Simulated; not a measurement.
System: BP, space group F-43m (No. 216).

The given structure:
```cif
data_structure
_symmetry_space_group_name_H-M 'P 1'
_symmetry_Int_Tables_number 1
_cell_length_a 3.2089
_cell_length_b 3.2089
_cell_length_c 3.2089
_cell_angle_alpha 60.000
_cell_angle_beta 60.000
_cell_angle_gamma 60.000
_cell_volume 23.36
loop_
_atom_site_label
_atom_site_type_symbol
_atom_site_fract_x
_atom_site_fract_y
_atom_site_fract_z
_atom_site_occupancy
B1 B 0.00000 0.00000 0.00000 1
P1 P 0.25000 0.25000 0.25000 1
```

How it was computed, with an electronic-structure code: volume and cell lengths of one structure relaxed by several density functionals; plane waves with PAW datasets, Γ-centred k mesh. All runs: no spin polarisation.

- occupations: Gaussian
- smearing width: 0.02 eV

The space group named is that of the starting cell.

What does the calculation give for the volume by functional? The cases: PBEsol; PBE+D3(BJ); PBE.

PBE+D3(BJ) gives 11.449 Å³/atom, PBEsol 11.544 Å³/atom and PBE 11.761 Å³/atom. The gap on the k mesh, in eV, is 1.119 for PBEsol, 1.216 for PBE+D3(BJ) and 1.253 for PBE.

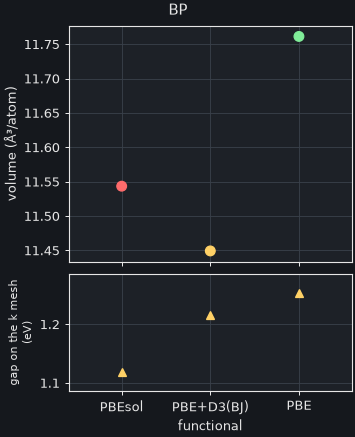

Limits of the calculation: a crossing between the sampled k points may be missed.

Wall times with 2 atoms in the input, where recorded: PBE cell relaxation, 5.8 s; PBEsol cell relaxation, 6 s; PBE+D3(BJ) cell relaxation, 7.3 s. They ran on one thread of Arm Neoverse V1. The times give a sense of scale, and aren't a controlled comparison. The hosts were shared with other jobs. The program was a development build.
